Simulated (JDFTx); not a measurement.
**Run report: MgSe, band-structure run**

- system: MgSe (Fm-3m, 2 atoms in the cell)
- method: Kohn-Sham DFT of a periodic cell, r2SCAN, SG15-PBE-1.2, no spin polarisation (JDFTx 1.7.0 (patched build))

The structure derives from an entry of the Crystallography Open Database.

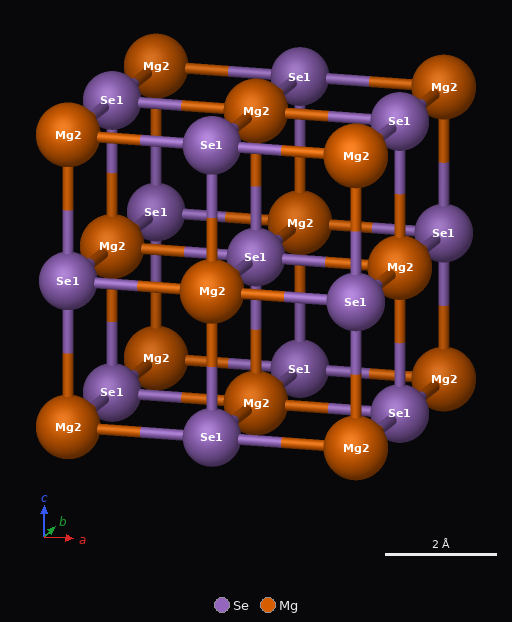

Fig. 1: The input geometry (ball-and-stick view of the cell 4 times as large as that of the calculation, set on its symmetry axes, seen slightly off an axis; atoms are numbered from 1 in the order of the input). An atom can appear more than once, as a periodic image.

### Summary

| quantity | value |
| --- | --- |
| outcome | converged |
| space group (tolerance 0.01 Å) | Fm-3m (225) |
| electrons treated | 16 |
| gap on the band path | 2.42 eV |
| hardware | 1 thread of Arm Neoverse V2, 24 GiB of memory available, shared host |
| wall time | 2.4 min |
| peak memory | 0.1 GiB |

### Notes

Points of doubt noted for this run: coarse mesh; metagga forces on grid. The k-point mesh is coarse for a cell of this size, so the results may not be converged.

### The input
```
lattice \
    0.0000000000     5.1504485527     5.1504485527 \
    5.1504485527     0.0000000000     5.1504485527 \
    5.1504485527     5.1504485527     0.0000000000
coords-type Cartesian
ion Se     5.1504485527     5.1504485527     5.1504485527 1
ion Mg     0.0000000000     0.0000000000     0.0000000000 1

ion-species pseudo/Se.upf
ion-species pseudo/Mg.upf
elec-cutoff 40 320
elec-ex-corr mgga-x-r2scan mgga-c-r2scan
elec-smearing Fermi 0.0018374661
elec-n-bands 14
electronic-minimize nIterations 30 energyDiffThreshold 1e-06
davidson-band-ratio 1.3
forces-output-coords Cartesian
include path.kpoints
symmetries none
fix-electron-density run.$VAR

dump-name bands.$VAR
dump End Ecomponents EigStats BandEigs Kpoints Forces
```

### File path.kpoints
```
kpoint +0.0000000000 +0.0000000000 +0.0000000000 0.020000000000
kpoint +0.0714285714 +0.0000000000 +0.0714285714 0.020000000000
kpoint +0.1428571429 +0.0000000000 +0.1428571429 0.020000000000
kpoint +0.2142857143 +0.0000000000 +0.2142857143 0.020000000000
kpoint +0.2857142857 +0.0000000000 +0.2857142857 0.020000000000
kpoint +0.3571428571 +0.0000000000 +0.3571428571 0.020000000000
kpoint +0.4285714286 +0.0000000000 +0.4285714286 0.020000000000
kpoint +0.5000000000 +0.0000000000 +0.5000000000 0.020000000000
kpoint +0.5000000000 +0.0833333333 +0.5833333333 0.020000000000
kpoint +0.5000000000 +0.1666666667 +0.6666666667 0.020000000000
kpoint +0.5000000000 +0.2500000000 +0.7500000000 0.020000000000
kpoint +0.4375000000 +0.3125000000 +0.7500000000 0.020000000000
kpoint +0.3750000000 +0.3750000000 +0.7500000000 0.020000000000
kpoint +0.3281250000 +0.3281250000 +0.6562500000 0.020000000000
kpoint +0.2812500000 +0.2812500000 +0.5625000000 0.020000000000
kpoint +0.2343750000 +0.2343750000 +0.4687500000 0.020000000000
kpoint +0.1875000000 +0.1875000000 +0.3750000000 0.020000000000
kpoint +0.1406250000 +0.1406250000 +0.2812500000 0.020000000000
kpoint +0.0937500000 +0.0937500000 +0.1875000000 0.020000000000
kpoint +0.0468750000 +0.0468750000 +0.0937500000 0.020000000000
kpoint +0.0000000000 +0.0000000000 +0.0000000000 0.020000000000
kpoint +0.0833333333 +0.0833333333 +0.0833333333 0.020000000000
kpoint +0.1666666667 +0.1666666667 +0.1666666667 0.020000000000
kpoint +0.2500000000 +0.2500000000 +0.2500000000 0.020000000000
kpoint +0.3333333333 +0.3333333333 +0.3333333333 0.020000000000
kpoint +0.4166666667 +0.4166666667 +0.4166666667 0.020000000000
kpoint +0.5000000000 +0.5000000000 +0.5000000000 0.020000000000
kpoint +0.5250000000 +0.4500000000 +0.5250000000 0.020000000000
kpoint +0.5500000000 +0.4000000000 +0.5500000000 0.020000000000
kpoint +0.5750000000 +0.3500000000 +0.5750000000 0.020000000000
kpoint +0.6000000000 +0.3000000000 +0.6000000000 0.020000000000
kpoint +0.6250000000 +0.2500000000 +0.6250000000 0.020000000000
kpoint +0.5625000000 +0.2500000000 +0.6875000000 0.020000000000
kpoint +0.5000000000 +0.2500000000 +0.7500000000 0.020000000000
kpoint +0.5000000000 +0.2916666667 +0.7083333333 0.020000000000
kpoint +0.5000000000 +0.3333333333 +0.6666666667 0.020000000000
kpoint +0.5000000000 +0.3750000000 +0.6250000000 0.020000000000
kpoint +0.5000000000 +0.4166666667 +0.5833333333 0.020000000000
kpoint +0.5000000000 +0.4583333333 +0.5416666667 0.020000000000
kpoint +0.5000000000 +0.5000000000 +0.5000000000 0.020000000000
kpoint +0.4791666667 +0.4791666667 +0.5416666667 0.020000000000
kpoint +0.4583333333 +0.4583333333 +0.5833333333 0.020000000000
kpoint +0.4375000000 +0.4375000000 +0.6250000000 0.020000000000
kpoint +0.4166666667 +0.4166666667 +0.6666666667 0.020000000000
kpoint +0.3958333333 +0.3958333333 +0.7083333333 0.020000000000
kpoint +0.3750000000 +0.3750000000 +0.7500000000 0.020000000000
kpoint +0.6250000000 +0.2500000000 +0.6250000000 0.020000000000
kpoint +0.5833333333 +0.1666666667 +0.5833333333 0.020000000000
kpoint +0.5416666667 +0.0833333333 +0.5416666667 0.020000000000
kpoint +0.5000000000 +0.0000000000 +0.5000000000 0.020000000000
```

Command:
```bash
jdftx -c 1 -i bands.in -o bands.out
```

### Output
```
*************** JDFTx 1.7.0 (patched build) ***************

Input parsed successfully to the following command list (including defaults):
[... the input with its defaults ...]

---------- Initializing the Grid ----------
R =
[            0      5.15045      5.15045  ]
[      5.15045            0      5.15045  ]
[      5.15045      5.15045            0  ]
unit cell volume = 273.253
G =
[  -0.609965   0.609965   0.609965  ]
[   0.609965  -0.609965   0.609965  ]
[   0.609965   0.609965  -0.609965  ]
Minimum fftbox size, Smin = [  60  60  60  ]
Chosen fftbox size, S = [  60  60  60  ]

---------- Initializing tighter grid for wavefunction operations ----------
R =
[            0      5.15045      5.15045  ]
[      5.15045            0      5.15045  ]
[      5.15045      5.15045            0  ]
unit cell volume = 273.253
G =
[  -0.609965   0.609965   0.609965  ]
[   0.609965  -0.609965   0.609965  ]
[   0.609965   0.609965  -0.609965  ]
Minimum fftbox size, Smin = [  44  44  44  ]
Chosen fftbox size, S = [  48  48  48  ]

---------- Exchange Correlation functional ----------
Initialized LibXC exchange functional 'Re-regularized SCAN exchange by Furness et al'
Initialized LibXC correlation functional 'Re-regularized SCAN correlation by Furness et al'

---------- Setting up pseudopotentials ----------
Width of ionic core gaussian charges (only for fluid interactions / plotting) set to 0

Reading pseudopotential file 'pseudo/Se.upf':
  'Se' pseudopotential, 'PBE' functional
  Generated using ONCVPSP code by D. R. Hamann
  6 valence electrons, 0 orbitals, 6 projectors, 602 radial grid points, with lMax = 2
  Core radius for overlap checks: 2.56 bohrs.

Reading pseudopotential file 'pseudo/Mg.upf':
  'Mg' pseudopotential, 'PBE' functional
  Generated using ONCVPSP code by D. R. Hamann
  10 valence electrons, 0 orbitals, 4 projectors, 602 radial grid points, with lMax = 1
  Core radius for overlap checks: 2.17 bohrs.

Initialized 2 species with 2 total atoms.

Folded 50 k-points by 1x1x1 to 50 k-points.

---------- Setting up k-points, bands, fillings ----------
No reducable k-points.
Computing the number of bands and number of electrons
Calculating initial fillings.
nElectrons:  16.000000   nBands: 14   nStates: 50

----- Setting up reduced wavefunction bases (one per k-point) -----
average nbasis = 3299.280 , ideal nbasis = 3301.788

---------- Setting up ewald sum ----------
Optimum gaussian width for ewald sums = 2.339245 bohr.
Real space sum over 1331 unit cells with max indices [  5  5  5  ]
Reciprocal space sum over 2197 terms with max indices [  6  6  6  ]

---------- Allocating electronic variables ----------
Reading n from file 'run.n' ... done
Reading tau from file 'run.tau' ... done
Initializing wave functions:  (No orbitals for LCAO)  bandwidth-limited random numbers

----------- Band structure minimization -------------
Minimization will be done independently for each quantum number.

---- Minimization of quantum number:     0  [ +0.0000000 +0.0000000 +0.0000000 ]  0.040000000 ----
BandDavidson: Iter:   0  Eband: +0.221538576887465
BandDavidson: Iter:   1  Eband: +0.001907341589078  dEband: -2.196312e-01
BandDavidson: Iter:   2  Eband: -0.094626620878259  dEband: -9.653396e-02
BandDavidson: Iter:   3  Eband: -0.115772943052575  dEband: -2.114632e-02
[... 692 lines of inner loops ...]
BandDavidson: Iter:   9  Eband: -0.114298075915564  dEband: -2.552935e-06
BandDavidson: Iter:  10  Eband: -0.114298661876996  dEband: -5.859614e-07
BandDavidson: Converged (dEband<1.000000e-06)
	FillingsUpdate:  mu: +0.285150750  nElectrons: 16.000000

Dumping 'bands.eigStats' ...
	eMin: -2.650676 at state 19 ( [ +0.046875 +0.046875 +0.093750 ] spin 0 )
	HOMO: +0.239308 at state 20 ( [ +0.000000 +0.000000 +0.000000 ] spin 0 )
	mu  : +0.285151
	LUMO: +0.328334 at state 7 ( [ +0.500000 +0.000000 +0.500000 ] spin 0 )
	eMax: +0.793059 at state 9 ( [ +0.500000 +0.166667 -0.333333 ] spin 0 )
	HOMO-LUMO gap: +0.089027
	Optical gap  : +0.124581 at state 20 ( [ +0.000000 +0.000000 +0.000000 ] spin 0 )
Done!
```
